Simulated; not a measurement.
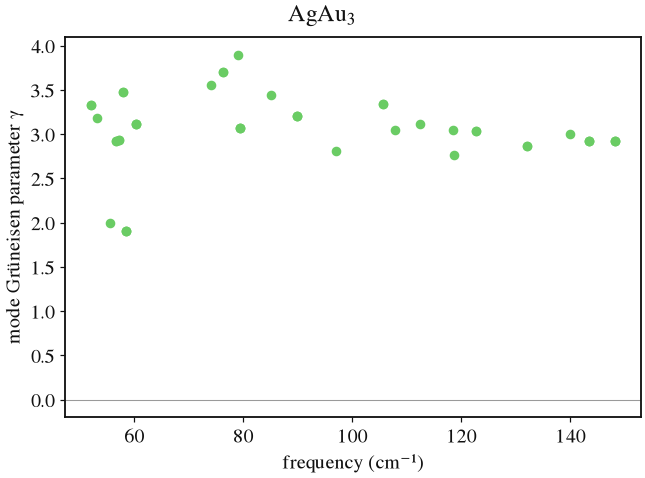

The picture above shows the mode Grüneisen parameters against frequency for AgAu₃, space group Pm-3m (No. 221).

The given structure:
```
CELL_PARAMETERS angstrom
4.15194 0.00000 0.00000
0.00000 4.15194 0.00000
0.00000 0.00000 4.15194
ATOMIC_POSITIONS crystal
Ag 0.50000 0.50000 0.50000
Au 0.50000 0.00000 0.00000
Au 0.00000 0.50000 0.00000
Au 0.00000 0.00000 0.50000
```

Method: mode Grüneisen parameters, minus d ln(frequency) over d ln(volume), from cells at 0.98 and 1.02 times the rest volume with shape and atoms relaxed, modes matched by rank; plane waves with PAW datasets, Γ-centred k mesh. Level: PBE, no spin polarisation.

- wave cutoff: 420 eV
- k mesh: 10×10×10
- occupations: Fermi–Dirac
- smearing width: 0.15 eV
- phonon method: linear response
- q mesh: 2×2×2

**What range do the mode Grüneisen parameters cover, and does any mode soften under pressure?**

They run from 1.90 to 3.90; none is negative, so every mode shown stiffens under compression.

Note: metal sensitive to the k mesh.

Wall times: PBE single point (2 runs, 4 atoms), 6 to 6.2 s each; PBE cell relaxation (4 atoms), 11 s; PBE phonon run (3 runs), 11 to 12 min each. They ran on 2 threads of Arm Neoverse V1. Each time covers all that its run computed. The hosts were shared, so the times are rough. The program was a development build.
